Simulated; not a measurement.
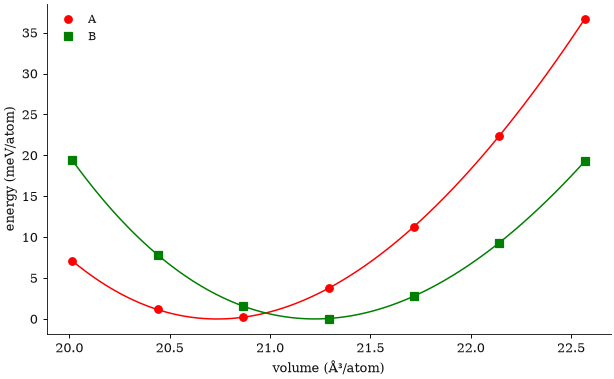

The figure compares two calculations of the energy against volume, each curve from its own zero. The first is for SiGe, space group P6_3mc (No. 186).

The cell holds 4 atoms.

Method: plane-wave DFT, no spin polarisation; energies at scaled volumes of the given cell, shape and fractions fixed, counted from the fit's minimum, third-order Birch-Murnaghan fit. Level: PBEsol.

```json
{"setting": "k mesh", "value": "8×8×4"}
{"setting": "occupations", "value": "Fermi–Dirac"}
{"setting": "smearing width", "value": "0.05 eV"}
{"setting": "potentials", "value": "built-in PAW"}
{"setting": "wave cutoff", "value": "420 eV"}
{"setting": "density cutoff", "value": "1680 eV"}
```

In the second, the level changes from PBEsol to LDA.

Which of A and B is the second calculation, and what did the change do?

Answer. A. The equilibrium volume falls from 21.22 to 20.74 Å³/atom (−2.3 %) and the bulk modulus rises from 81.1 to 85.0 GPa (+4.8 %).

For both, limits of the calculation: the atomic fractions, and in a volume scan the shape, are frozen while scaling, which makes layered, chain and framework solids too stiff.

V0 and the bulk modulus come from third-order Birch–Murnaghan fits.

Wall-clock times with 4 atoms in the input: PBEsol single point (7 runs), 2.8 to 4.9 s each; LDA single point (7 runs), 2.5 to 4.3 s each; LDA equation of state, 23 s; PBEsol equation of state, 24 s. They ran on one thread of Intel Xeon at 2.3 GHz. The times give a sense of scale, and aren't a controlled comparison. The hosts were shared, so the times are rough. The program was a development build.
